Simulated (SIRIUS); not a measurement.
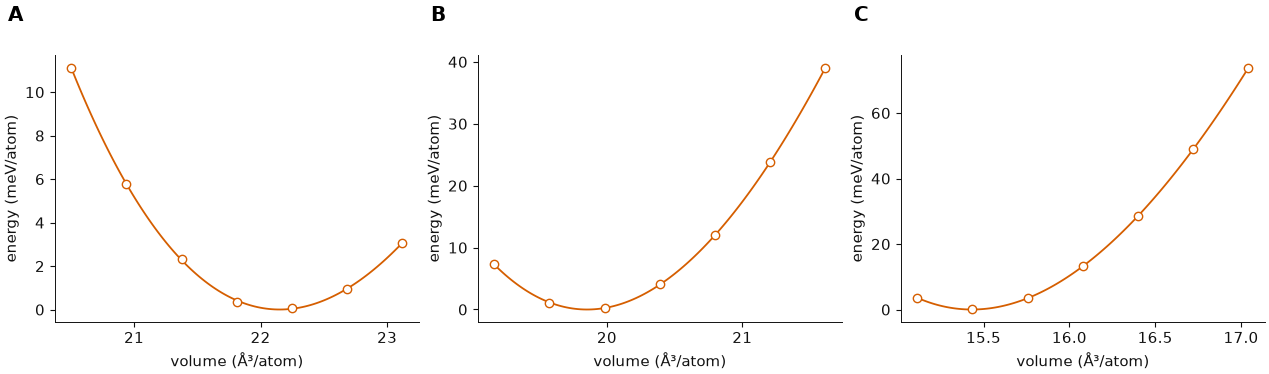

Each panel shows the energy against volume for one of these solids: NaCl, Fm-3m (No. 225); ScAs, Fm-3m (No. 225); TiPd, Pm-3m (No. 221).

Computed with SIRIUS 7.12.0: all-electron LAPW DFT, no spin polarisation; energies at scaled volumes of the given cell, shape and fractions fixed, counted from the fit's minimum, third-order Birch-Murnaghan fit. Level: WC.

**Match the panels to the solids.**

A is NaCl (energy from 0.08 meV/atom to 11.13 meV/atom, V0 22.15 Å³/atom, B0 25.1 GPa); B is ScAs (energy from 0.24 meV/atom to 39.08 meV/atom, V0 19.85 Å³/atom, B0 92.6 GPa); C is TiPd (energy from 0.04 meV/atom to 73.88 meV/atom, V0 15.43 Å³/atom, B0 168 GPa).

Cost: 3 timed runs behind this (WC equation of state; inputs of 2 atoms) took 3.4 to 7.6 min of wall time each, on one thread of various AMD EPYC, Arm Neoverse and Intel Xeon processors. The hosts were shared with other jobs.
